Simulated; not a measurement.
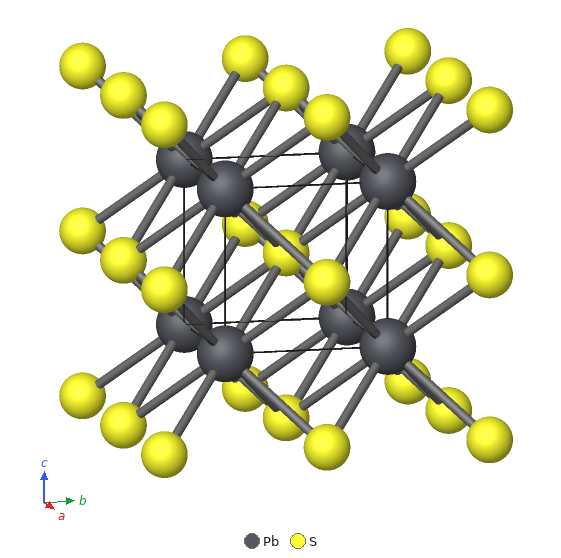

View slightly off an axis, drawn as a ball-and-stick model. One conventional unit cell is framed, with atoms on its boundary repeated. Some neighbours outside the box are added.

The composition is PbS.

> What is the name of this structure type?

Caesium chloride (CsCl, B2) type.

> How many neighbours does S have, and of what kind?

Eight Pb in a cubic arrangement.

> Describe the connectivity.

The bonds build a three-dimensional framework.

Starting structure: a structure listed in the Materials Project. Relaxation method: DFT PBE, scalar-relativistic, plane waves, PAW.

Cost: the PBE cell relaxation behind this (2 atoms in its input) took 6.9 s (wall time) on one thread (processor not recorded). The program was a development build.
